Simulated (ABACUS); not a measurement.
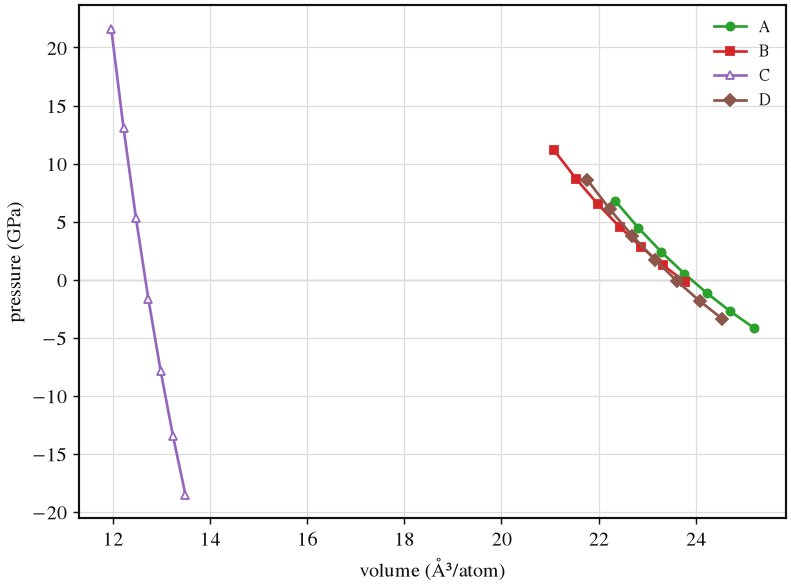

The plot gives the computed pressure against volume, with one curve for each compound, for HfS₂, SnS₂, W₂C and ZrS₂ (all in space group P-3m1 (No. 164)). The labels are replaced by letters.

Method: DFT in plane waves or numerical atomic orbitals with pseudopotentials, no spin polarisation; energies at scaled volumes of the given cell, shape and fractions fixed, counted from the fit's minimum, third-order Birch-Murnaghan fit (ABACUS 3.10.1). Level: PBE.

occupations Fermi–Dirac; smearing width 0.05 eV; potentials PseudoDojo NC SR 0.4.1 PBE standard.

Which letter stands for which compound?

Answer. A: ZrS2; B: SnS2; C: W2C; D: HfS2.

Limits of the calculation: the fit and the printed pressures don't fully agree, or the minimum lies near the end of the range (SnS2); shape and atomic fractions are frozen while scaling, which makes layered, chain and framework solids too stiff.

Time and hardware: 32 timed runs behind this (PBE equation of state; inputs of 3 atoms) took 11 s to 2.7 min of wall time each (median 18 s), on 4 MPI ranks of various Intel Xeon processors. Launch command: `OMP_NUM_THREADS=1 mpirun -np 4 abacus > log`. The hosts were shared, so the times are rough.
